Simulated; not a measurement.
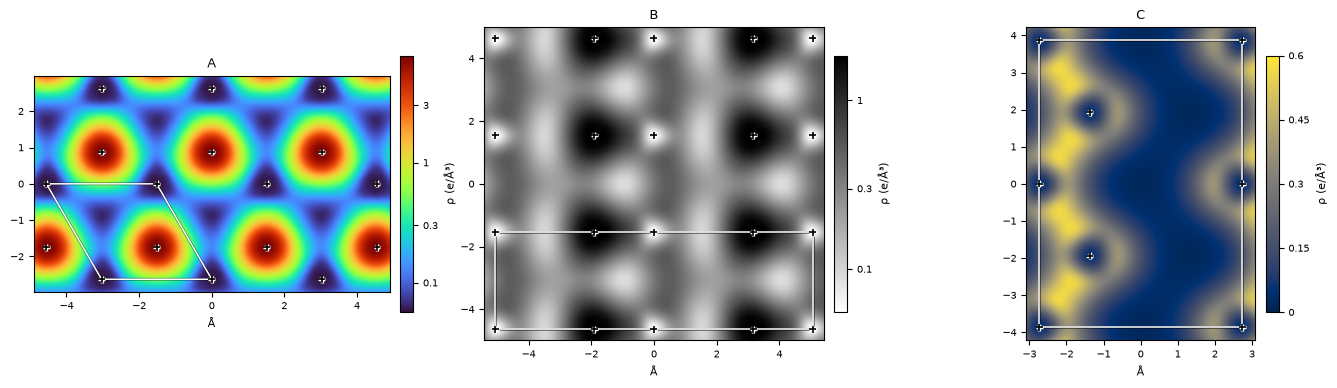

The valence electron density of 3 systems, each on a plane through atoms (crosses mark nuclei in the plane).

Computed with DFT PBE, scalar-relativistic, plane waves, PAW.

System 1: Al₂O₃, the (001) plane of the conventional cell. Space group R3m; a structure from a database of computed crystals, not necessarily the ambient phase.

```xyz
15
Lattice="3.0348 0.0000 0.0000 -1.5174 2.6282 0.0000 0.0000 0.0000 17.5052" Properties=species:S:1:pos:R:3 pbc="T T T"
Al    1.5174    0.8761    2.4574
Al    0.0000    1.7521    8.2926
Al    0.0000    0.0000   14.1276
Al    0.0000    0.0000    5.3708
Al    1.5174    0.8761   11.2060
Al    0.0000    1.7521   17.0410
O     1.5174    0.8761    5.3416
O     0.0000    1.7521   11.1766
O     0.0000    0.0000   17.0116
O     0.0000    1.7521    1.4799
O     0.0000    0.0000    7.3149
O     1.5174    0.8761   13.1501
O     0.0000    0.0000    3.3866
O     1.5174    0.8761    9.2216
O     0.0000    1.7521   15.0568
```

System 2: Si, the (011) plane of the conventional cell. Space group Fd-3m; a structure from a database of computed crystals, not necessarily the ambient phase.

```cif
data_structure
_symmetry_space_group_name_H-M 'P 1'
_symmetry_Int_Tables_number 1
_cell_length_a 5.4701
_cell_length_b 5.4701
_cell_length_c 5.4701
_cell_angle_alpha 90.000
_cell_angle_beta 90.000
_cell_angle_gamma 90.000
_cell_volume 163.68
loop_
_atom_site_label
_atom_site_type_symbol
_atom_site_fract_x
_atom_site_fract_y
_atom_site_fract_z
_atom_site_occupancy
Si1 Si 0.25000 0.25000 0.25000 1
Si2 Si 0.75000 0.75000 0.25000 1
Si3 Si 0.75000 0.25000 0.75000 1
Si4 Si 0.25000 0.75000 0.75000 1
Si5 Si 0.00000 0.00000 0.00000 1
Si6 Si 0.50000 0.50000 0.00000 1
Si7 Si 0.50000 0.00000 0.50000 1
Si8 Si 0.00000 0.50000 0.50000 1
```

System 3: SiC, the (11̄0) plane of the conventional cell. Space group P6₃mc; a structure from a database of computed crystals, not necessarily the ambient phase.

```
Si C
1.0
     3.09412    0.00000    0.00000
    -1.54706    2.67959    0.00000
     0.00000    0.00000   10.12934
Si C
4 4
Cartesian
  1.5471 0.8932 9.4997
  0.0000 1.7864 4.4350
  0.0000 0.0000 6.9680
  0.0000 0.0000 1.9033
  1.5471 0.8932 7.5951
  0.0000 1.7864 2.5304
  0.0000 0.0000 5.0692
  0.0000 0.0000 0.0046
```

Which map belongs to which system?

Answer. Panel A is system 1, Al₂O₃: the plane holds Al and O. Al–O (1.75 Å): ρ at the midpoint is about 0.78 e/Å³. Panel B is system 3, SiC: the plane holds Si and C. Si–C (1.90 Å): the density is about 0.87 e/Å³ at the midpoint. Panel C is system 2, Si: the plane holds Si. Si–Si (2.37 Å): ρ at the midpoint is about 0.56 e/Å³.

Wall times: PBE cell relaxation (2 runs, 2 to 8 atoms), 2.1 to 47 s each on 4 threads; PBE single point (5 atoms), 36 s on one thread. They ran on Arm Neoverse N1. Launch command of the longest: `dft run input.yaml --threads 4 --pin off --max-ram 8192MiB --backend cpu --events-out ev --progress --plain --runs-dir out`. This isn't a like-for-like benchmark. The hosts were shared, so the times are rough. The program was a development build.
